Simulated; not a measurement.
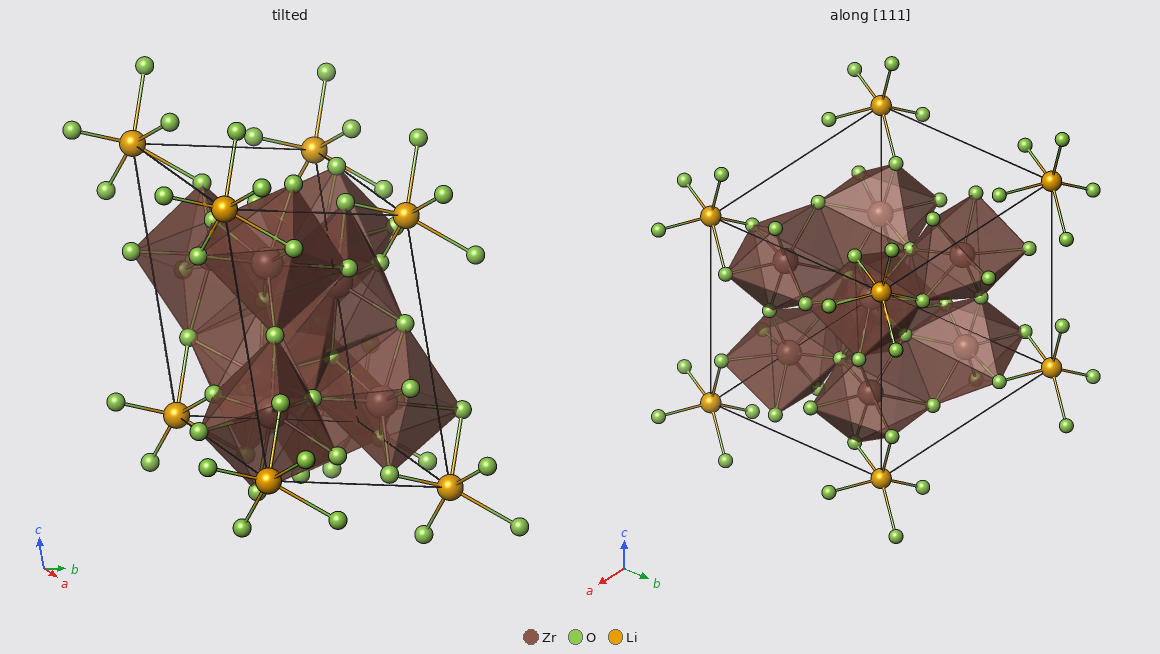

The crystal in a polyhedral representation, seen slightly off an axis and along [111]. Lines trace the edges of the simulation cell. Some neighbours outside the box are added.

The formula is LiZr8O16. Space group: P1, with no symmetry beyond the lattice. With Z = 1, the cell contains 1 Li, 8 Zr, 16 O.

The structure comes from a structure listed in the Materials Project, repeated into a supercell with a point defect put in. The atoms were relaxed in a fixed cell with DFT PBE, scalar-relativistic, plane waves, PAW.

A run of the PBE relaxation behind this (25 atoms in its input) took 4 min (wall time) on 8 threads of Arm Neoverse V2, with a peak memory of 1.5 GiB. The host was shared with other jobs. The program was a development build.
